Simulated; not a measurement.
## Single-point calculation, with input and output: SnO

- system: SnO (slab, 8 atoms in the cell)
- method: DFT, PBE, dispersion d3bj, plane waves, PAW, PAW set soft_1, no spin polarisation

The structure derives from an entry of the Crystallography Open Database. Some settings of this run were made unusual or wrong on purpose. Figures and captions count atoms from 1; the log counts them from 0 in places.

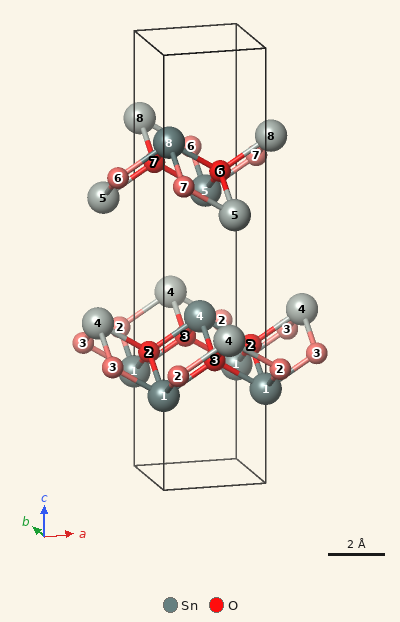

Fig. 1: The input geometry (ball-and-stick view of the cell of the calculation, with the vacuum cut short, seen slightly off an axis; neighbours outside the cell are drawn fainter; atoms are numbered from 1 in the order of the input).

Input
```yaml
crystal:
  lattice:
    - [3.8201528543, 0.0002954551, 0.0]
    - [-0.0003145191, 3.8201528528, 0.0]
    - [0.0, 0.0, 22.226074346]
  atoms:
    - { symbol: Sn, position: [0.9999452911, 0.9999452911, 0.2024649036] }
    - { symbol: O, position: [0.9999461074, 0.4999461074, 0.2556240251] }
    - { symbol: O, position: [0.4999461074, 0.9999461074, 0.2556240251] }
    - { symbol: Sn, position: [0.4999452911, 0.4999452911, 0.3087831466] }
    - { symbol: Sn, position: [0.6249452911, 0.7499452911, 0.5067488301] }
    - { symbol: O, position: [0.6249461074, 0.2499461074, 0.5599079516] }
    - { symbol: O, position: [0.1249461074, 0.7499461074, 0.5599079516] }
    - { symbol: Sn, position: [0.1249452911, 0.2499452911, 0.6130670731] }
basis:
  ecutwfc: 420
kpoints:
  mp_grid: { grid: [7, 7, 1] }
hamiltonian:
  xc: pbe
  pseudopotentials: { kind: paw, paw: { folder: soft_1 } }
  dispersion: d3bj
scf:
  occupations: { method: gaussian, width: 0.05 }
  convergence: { dr2_threshold: 1.0e-14 }
  max_iter: 100
output:
  forces: true
  eigenvalues: true
efield:
  axis: 3
  dipole_correction: true
  ramp_width: 0.04
```

Launched with:
```bash
dft run input.yaml --threads 2 --pin off --max-ram 6144MiB --backend cpu --events-out ev --progress --plain --runs-dir out
```

Log
```
Engine: dft, x86_64-unknown-linux-gnu
Pseudopotentials: kind: paw
Pseudopotential: Sn, paw, valence charge 14, recommended cutoff 420 eV (normal), [file]
Pseudopotential: O, paw, valence charge 6, recommended cutoff 420 eV (normal), [file]
Functional definition: PBE
  parameter kappa = 0.804
  parameter beta = 0.06672455060314922
  exchange = pbe_x(kappa = kappa, mu = beta*pi^2/3)
  correlation = pbe_c(beta = beta)
Crystal: 8 atoms, lattice volume = 324.358 Å³
Basis set: ecut = 420 eV, 6355 PW (Γ), exchange–correlation on 54×54×300 points (8 copies of the dense FFT grid, shifted against one another)
Bands: 48, of which v1, the nominal top of the filled ones, is band 40 counted from 1 (39 counted from 0)
Symmetry: 1 space group operations
k-points: 25 of 49 (time reversal used)
Non-local potential: Sn, projectors of the file, l = 0: 2, l = 1: 2, l = 2: 2, l = 3: 1
Non-local potential: O, projectors of the file, l = 0: 2, l = 1: 2, l = 2: 1
PAW form: soft (Blöchl's): semilocal exchange-correlation on the pseudo side does not see the compensation charge
PAW one-centre angular grid: Sn, 590 points (default); XC on 64 Gauss nodes
PAW one-centre angular grid: O, 110 points (default); XC on 64 Gauss nodes
Initial density: superposition of atomic densities (neutral atoms: chi_scale 0, normalization atom)
Initial wavefunctions: pseudopotential atomic-orbital guess
Functional: x = pbe(κ = 0.804, μ = 0.2195149727645171), c = pbe(β = 0.06672455060314922)
SCF iter   1: F=—  HF=-26376.219634 eV  |F-HF|=—  |Δ(HF+E_count)|=         —  Δρ=9.27e-2  dr2=3.31e1  ethr=3.10e-3  p=0.000 e·Å  D=2.13e-7 V/Å  ΔV_dip=-0.00 eV  dr2_dipole=6.74e-10  V_vac-E_F(+/−)=5.71/5.71 eV  ⟨swp⟩=7.1  Hψ=4631  notcnv=0
efield: sawtooth ramp at fractional position 0.8878 (placed from the atoms, in the widest stretch of the axis that holds none; the zero of the levels goes with the place), width 0.0400; the density the first Hamiltonian is built on has a dipole p = 0.000 e·Å; the dipole correction subtracts the counter field D = 2.13e-7 V/Å, which shifts the + side's vacuum level by -0.00 eV against the − side's; the planar-averaged density in the ramp window peaks in size at 1.7e-6 e/Å³
preconditioner: auto → Resta (q_TF=auto, 2.161 Å⁻¹)  ε∞=2.0  [insulator: Δε(μ)=3.415 eV  Ē_g=18.174 eV  σ=0.050 eV  W_gap=1.00  n_scr=50 (ndim 8)  ℏωp=18.4 eV  f_vac=0.457  D(μ)=0.00/eV (n_scr^D=0)  ε∞_Penn≈2.0  vacuum switching on, ρ_ref=2.4e-2 e/Å³]
SCF iter   2: F=—  HF=-26370.117141 eV  |F-HF|=—  |Δ(HF+E_count)|=    6.10e0  Δρ=6.53e-2  dr2=1.03e1  ethr=3.10e-3  p=0.000 e·Å  D=1.16e-5 V/Å  ΔV_dip=-0.00 eV  dr2_dipole=3.15e-9  V_vac-E_F(+/−)=3.16/3.16 eV  ⟨swp⟩=4.7  Hψ=3052  notcnv=0  defer=81
SCF iter   3: F=—  HF=-26368.181169 eV  |F-HF|=—  |Δ(HF+E_count)|=    1.94e0  Δρ=1.43e-2  dr2=6.19e-1  ethr=3.10e-3  p=-0.000 e·Å  D=-3.88e-6 V/Å  ΔV_dip=0.00 eV  dr2_dipole=8.21e-10  V_vac-E_F(+/−)=4.16/4.16 eV  ⟨swp⟩=3.0  Hψ=2134  notcnv=0  defer=83
SCF iter   4: F=—  HF=-26368.128554 eV  |F-HF|=—  |Δ(HF+E_count)|=   5.26e-2  Δρ=5.71e-3  dr2=1.81e-1  ethr=7.73e-4  p=0.000 e·Å  D=4.56e-5 V/Å  ΔV_dip=-0.00 eV  dr2_dipole=3.29e-8  V_vac-E_F(+/−)=3.55/3.55 eV  ⟨swp⟩=3.2  Hψ=1886  notcnv=0  defer=81
SCF iter   5: F=—  HF=-26368.096772 eV  |F-HF|=—  |Δ(HF+E_count)|=   3.18e-2  Δρ=1.97e-3  dr2=2.03e-2  ethr=2.26e-4  p=-0.000 e·Å  D=-1.07e-5 V/Å  ΔV_dip=0.00 eV  dr2_dipole=6.65e-9  V_vac-E_F(+/−)=3.82/3.82 eV  ⟨swp⟩=2.6  Hψ=1549  notcnv=0  defer=81
SCF iter   6: F=—  HF=-26368.093313 eV  |F-HF|=—  |Δ(HF+E_count)|=   3.46e-3  Δρ=3.64e-4  dr2=2.53e-3  ethr=2.54e-5  p=0.000 e·Å  D=3.25e-5 V/Å  ΔV_dip=-0.00 eV  dr2_dipole=3.08e-8  V_vac-E_F(+/−)=3.83/3.83 eV  ⟨swp⟩=2.4  Hψ=1628  notcnv=0  defer=81
SCF iter   7: F=—  HF=-26368.093138 eV  |F-HF|=—  |Δ(HF+E_count)|=   1.75e-4  Δρ=3.61e-4  dr2=6.68e-4  ethr=3.16e-6  p=-0.000 e·Å  D=-1.42e-5 V/Å  ΔV_dip=0.00 eV  dr2_dipole=6.63e-9  V_vac-E_F(+/−)=3.89/3.89 eV  ⟨swp⟩=2.6  Hψ=1979  notcnv=0  defer=81
SCF iter   8: F=—  HF=-26368.093001 eV  |F-HF|=—  |Δ(HF+E_count)|=   1.38e-4  Δρ=7.56e-5  dr2=2.55e-5  ethr=8.35e-7  p=0.000 e·Å  D=2.49e-5 V/Å  ΔV_dip=-0.00 eV  dr2_dipole=1.81e-8  V_vac-E_F(+/−)=3.87/3.87 eV  ⟨swp⟩=2.0  Hψ=1557  notcnv=0  defer=81
SCF iter   9: F=—  HF=-26368.092977 eV  |F-HF|=—  |Δ(HF+E_count)|=   2.36e-5  Δρ=4.48e-5  dr2=7.83e-6  ethr=3.19e-8  p=-0.000 e·Å  D=-2.91e-5 V/Å  ΔV_dip=0.00 eV  dr2_dipole=2.77e-8  V_vac-E_F(+/−)=3.87/3.87 eV  ⟨swp⟩=2.4  Hψ=1703  notcnv=0  defer=81
SCF iter  10: F=—  HF=-26368.092976 eV  |F-HF|=—  |Δ(HF+E_count)|=   1.49e-6  Δρ=6.94e-6  dr2=1.70e-7  ethr=9.78e-9  p=0.000 e·Å  D=1.43e-6 V/Å  ΔV_dip=-0.00 eV  dr2_dipole=2.23e-11  V_vac-E_F(+/−)=3.87/3.87 eV  ⟨swp⟩=2.0  Hψ=1486  notcnv=0  defer=81
SCF iter  11: F=—  HF=-26368.092779 eV  |F-HF|=—  |Δ(HF+E_count)|=   1.97e-4  Δρ=2.37e-6  dr2=1.49e-8  ethr=2.12e-10  p=0.000 e·Å  D=9.06e-7 V/Å  ΔV_dip=-0.00 eV  dr2_dipole=2.26e-11  V_vac-E_F(+/−)=3.87/3.87 eV  ⟨swp⟩=2.5  Hψ=2084  notcnv=0  defer=81
SCF iter  12: F=—  HF=-26368.092779 eV  |F-HF|=—  |Δ(HF+E_count)|=   1.34e-9  Δρ=1.72e-6  dr2=8.31e-9  ethr=1.86e-11  p=-0.000 e·Å  D=-4.81e-7 V/Å  ΔV_dip=0.00 eV  dr2_dipole=1.15e-11  V_vac-E_F(+/−)=3.87/3.87 eV  ⟨swp⟩=2.4  Hψ=1875  notcnv=0  defer=81
SCF iter  13: F=—  HF=-26368.092779 eV  |F-HF|=—  |Δ(HF+E_count)|=  6.11e-10  Δρ=7.37e-7  dr2=1.51e-9  ethr=1.04e-11  p=-0.000 e·Å  D=-1.48e-8 V/Å  ΔV_dip=0.00 eV  dr2_dipole=7.97e-13  V_vac-E_F(+/−)=3.87/3.87 eV  ⟨swp⟩=2.0  Hψ=1361  notcnv=0  defer=81
SCF iter  14: F=—  HF=-26368.092779 eV  |F-HF|=—  |Δ(HF+E_count)|=  2.18e-11  Δρ=2.35e-7  dr2=1.88e-10  ethr=1.89e-12  p=-0.000 e·Å  D=-7.84e-8 V/Å  ΔV_dip=0.00 eV  dr2_dipole=8.65e-13  V_vac-E_F(+/−)=3.87/3.87 eV  ⟨swp⟩=2.0  Hψ=1476  notcnv=0  defer=81
SCF iter  15: F=—  HF=-26368.092779 eV  |F-HF|=—  |Δ(HF+E_count)|=  1.46e-11  Δρ=4.15e-8  dr2=4.90e-12  ethr=2.35e-13 (applied; sched 1.00e-12)  p=0.000 e·Å  D=2.18e-7 V/Å  ΔV_dip=-0.00 eV  dr2_dipole=3.15e-13  V_vac-E_F(+/−)=3.87/3.87 eV  ⟨swp⟩=2.6  Hψ=2243  notcnv=0  defer=81
SCF iter  16: F=—  HF=-26368.092779 eV  |F-HF|=—  |Δ(HF+E_count)|=  2.18e-11  Δρ=1.61e-8  dr2=1.57e-12  ethr=6.12e-15 (applied; sched 1.00e-12)  p=-0.000 e·Å  D=-4.96e-8 V/Å  ΔV_dip=0.00 eV  dr2_dipole=4.85e-13  V_vac-E_F(+/−)=3.87/3.87 eV  ⟨swp⟩=3.1  Hψ=2280  notcnv=0  defer=81
SCF iter  17: F=—  HF=-26368.092779 eV  |F-HF|=—  |Δ(HF+E_count)|=    0.00e0  Δρ=7.68e-9  dr2=2.22e-13  ethr=1.96e-15 (applied; sched 1.00e-12)  p=0.000 e·Å  D=1.37e-7 V/Å  ΔV_dip=-0.00 eV  dr2_dipole=3.59e-14  V_vac-E_F(+/−)=3.87/3.87 eV  ⟨swp⟩=3.0  Hψ=2286  notcnv=0  defer=81
SCF iter  18: F=—  HF=-26368.092779 eV  |F-HF|=—  |Δ(HF+E_count)|=  1.46e-11  Δρ=2.77e-9  dr2=2.72e-14  ethr=2.77e-16 (applied; sched 1.00e-12)  p=0.000 e·Å  D=1.04e-7 V/Å  ΔV_dip=-0.00 eV  dr2_dipole=1.05e-15  V_vac-E_F(+/−)=3.87/3.87 eV  ⟨swp⟩=2.0  Hψ=1496  notcnv=0  defer=81
SCF iter  19: F=-26368.092779 eV  HF=-26368.092779 eV  |F-HF|=7.28e-12  |Δ(HF+E_count)|=  7.28e-12  Δρ=1.09e-9  dr2=3.13e-15  ethr=1.00e-12  p=0.000 e·Å  D=9.55e-8 V/Å  ΔV_dip=-0.00 eV  dr2_dipole=7.17e-17  V_vac-E_F(+/−)=3.87/3.87 eV  ⟨swp⟩=14.4  Hψ=5115  notcnv=0
SCF 1 converged in 19 iterations: F = -26368.092779 eV  dr2 = 3.13e-15
  greatest PAW one-centre occupation: 0.993 electrons in one spin orbital (limit 2), on the Sn atom at site 3 (counted from 0), in its partial waves of l = 2
```

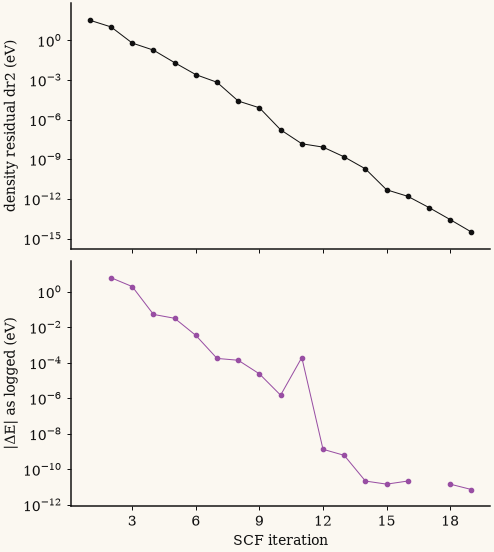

Fig. 2: Convergence of the self-consistent field: density residual dr2 and size of the energy change against the SCF iteration. The residual falls at every step.

```
SCF converged after 19 iterations
Free energy (F): -26368.092779 eV
Harris-Foulkes:  -26368.092779 eV  (|F-HF|=7.28e-12)
Internal energy: -26368.092779 eV  (E = F + TS)
E sigma→0 (E₀):  -26368.092779 eV
Fermi energy:    2.289310 eV
Dipole field:    D = 0.000000 V/Å  (p = 0.000000 e·Å, saw-weighted, corrected)
Work function:   Φ+ = 3.8730 eV   Φ− = 3.8730 eV
Levels:          The Fermi level and band energies are counted from a zero that moves with the ramp; work functions are not
--- Per-component energies (eV) ---
  E_band       = -990.204352
  E_kinetic    = 1341.791890
  E_local      = -38555.533421  (includes V_loc(G=0)·N_el)
  E_nonlocal   = 790.004940
  E_hartree    = 18790.048094
  E_xc         = -788.059924
  E_vxc        = -683.362457  (∫ρ·V_xc dr)
  E_paw        = -18126.178069  (= ΣΔE_a)
  E_vpaw       = -1463.205681  (= ΣTr[D̂ρ^β])
  E_aug_tail   = 0.004191  (compensation charges beyond the density's cutoff)
  E_efield     = 0.000000  (sawtooth field / dipole correction)
  E_vefield    = 0.000000  (∫n·V_field dr)
  E_ewald      = 10181.051584
  E_disp       = -1.222065  (pairwise vdW)
  E_smearing   = -0.000000  (= −TS)
  E_closure    = -0.000000  (closes the sum)
  Σ components = -26368.092779   (vs F -26368.092779, Δ=0.00e0)
--- Forces (eV/Å), atoms counted from 1 ---
  atom   1  Sn    -0.00174308    -0.00291652     0.01227746
  atom   2  O     -0.00915928     0.00561814     0.00310127
  atom   3  O      0.00337745    -0.01460174     0.00299647
  atom   4  Sn    -0.00788049    -0.01503125     0.02362532
  atom   5  Sn     0.00790118     0.01505195    -0.02362541
  atom   6  O     -0.00339809     0.01458105    -0.00299635
  atom   7  O      0.00913856    -0.00563877    -0.00310108
  atom   8  Sn     0.00176369     0.00293715    -0.01227763
  max |Σ_I F_I| component: 4.72e-8 eV/Å
--- Band table (eV; the first three rows and the last of 25) ---
  k-point 0: bands = ["-19.8143", "-19.8143", "-19.4550", "-19.4550", "-19.4118", "-19.4116", "-19.4115", "-19.4115", "-19.4018", "-19.4018", "-19.3695", "-19.3695", "-19.3657", "-19.3647", "-19.3367", "-19.3357", "-19.3301", "-19.3299", "-19.3299", "-19.3299", "-17.8797", "-17.8794", "-15.3805", "-15.3805", "-6.1662", "-6.0998", "-3.8790", "-3.8785", "-3.8785", "-3.8779", "-3.0950", "-2.8262", "-1.2994", "-1.2991", "-0.8922", "-0.8919", "-0.8919", "-0.8916", "0.4639", "0.9516", "3.5978", "3.9483", "3.9498", "4.7631", "5.9113", "6.3315", "6.3825", "6.3849"]
  k-point 1: bands = ["-19.8049", "-19.8049", "-19.4550", "-19.4550", "-19.4144", "-19.4142", "-19.4110", "-19.4109", "-19.4060", "-19.4060", "-19.3959", "-19.3957", "-19.3668", "-19.3667", "-19.3592", "-19.3582", "-19.3306", "-19.3304", "-19.3221", "-19.3212", "-17.7177", "-17.7173", "-15.4759", "-15.4759", "-6.1122", "-6.0531", "-3.8777", "-3.8706", "-3.7521", "-3.7511", "-3.3097", "-3.1327", "-1.5302", "-1.5126", "-1.0691", "-1.0685", "-0.9123", "-0.7997", "0.5113", "0.9714", "4.0627", "4.3513", "4.3628", "5.1618", "5.5204", "5.7020", "6.1676", "6.5104"]
  k-point 2: bands = ["-19.7788", "-19.7788", "-19.5470", "-19.5469", "-19.4202", "-19.4201", "-19.4152", "-19.4151", "-19.4104", "-19.4104", "-19.4077", "-19.4075", "-19.3593", "-19.3592", "-19.3423", "-19.3414", "-19.3334", "-19.3332", "-19.3183", "-19.3173", "-17.3068", "-17.3065", "-15.7630", "-15.7629", "-5.9325", "-5.8898", "-4.0162", "-3.9503", "-3.7191", "-3.7011", "-3.3878", "-3.3870", "-1.9309", "-1.9217", "-1.5434", "-1.5429", "-0.7917", "-0.5273", "0.5619", "0.9296", "4.3252", "4.6486", "4.6892", "4.9690", "5.2590", "5.7752", "6.0336", "6.4083"]
  k-point 24: bands = ["-19.7362", "-19.7361", "-19.6694", "-19.6692", "-19.4231", "-19.4230", "-19.4222", "-19.4222", "-19.4037", "-19.4035", "-19.4021", "-19.4020", "-19.3445", "-19.3443", "-19.3350", "-19.3349", "-19.3221", "-19.3212", "-19.3149", "-19.3138", "-16.7007", "-16.7004", "-16.1995", "-16.1993", "-5.8020", "-5.7781", "-5.2306", "-5.2052", "-3.5803", "-3.5531", "-2.8959", "-2.8778", "-2.1122", "-2.1095", "-1.4960", "-1.4828", "-0.2658", "0.0302", "0.3551", "0.6569", "3.6461", "4.0709", "4.1209", "4.5813", "6.2548", "6.5503", "6.5652", "6.9626"]
```

What the run reported

| quantity | value |
| --- | --- |
| outcome | converged |
| electrons treated | 80 |
| free energy | −26368.0928 eV |
| Fermi energy | 2.289 eV |
| gap on the k-point mesh | 2.62 eV |
| largest force (length of the vector) | 0.029 eV/Å |
| hardware | 2 threads of Intel Xeon @ 2.50GHz (Skylake/Cascade Lake), 32 GiB of memory available, shared host |
| wall time | 26 s (CPU time 52 s) |
| peak memory | 0.69 GiB |

Remarks

A setting was made wrong on purpose: an extremely tight threshold (`scf.convergence.dr2_threshold`). The threshold was met all the same, at the cost of more iterations.
